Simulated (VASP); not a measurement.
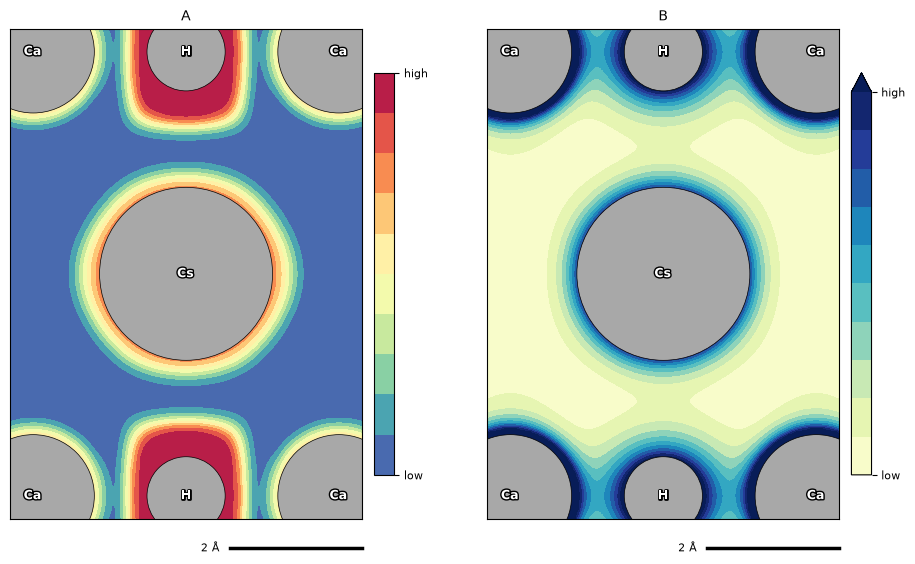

CsCaH₃: 2 fields on the (011) plane of the conventional cell, with unlabelled colour scales. Grey discs cover the atomic cores.

Space group P4/mmm; a structure from a database of computed crystals, not necessarily the ambient phase; changed on purpose from its base cell (strain +0.0525 x Voigt [1, 0, 0, 0, 0, 0], atoms carried along); computed pressure about −3 GPa in this cell.

These are results of VASP, Kohn-Sham DFT of a periodic cell, LDA, VASP PAW LDA potentials, recommended, not measurements.

```yaml
crystal:
  lattice:
    - [0.00000, 4.62119, 0.00000]
    - [0.00000, 0.00000, 4.62119]
    - [4.86380, 0.00000, 0.00000]
  atoms:
    - { symbol: Cs, position: [0.00000, 0.00000, 0.00000] }
    - { symbol: Ca, position: [0.50000, 0.50000, 0.50000] }
    - { symbol: H, position: [0.00000, 0.50000, 0.50000] }
    - { symbol: H, position: [0.50000, 0.50000, 0.00000] }
    - { symbol: H, position: [0.50000, 0.00000, 0.50000] }
```

Q: Which field does each panel show? The fields are: electron localisation function and valence pseudo-density.

A: Panel A: electron localisation function. Panel B: valence pseudo-density. From the grid: Ca–H (2.31 Å): the density is about 0.22 e/Å³ at the midpoint; the ELF climbs to about 1 towards the hydrogen: a hydride-like H with a filled shell, bound largely ionically. Cs–H (3.35 Å): ρ at the midpoint is about 0.07 e/Å³; the ELF climbs to about 1 towards the hydrogen.

Run time: the LDA single point behind this (5 atoms in its input) needed 61 s on one MPI rank of Intel Xeon Platinum 8488C (Sapphire Rapids). The command was `mpirun -np 1 vasp_std > vasp.out`. The host was shared, so the time is rough.
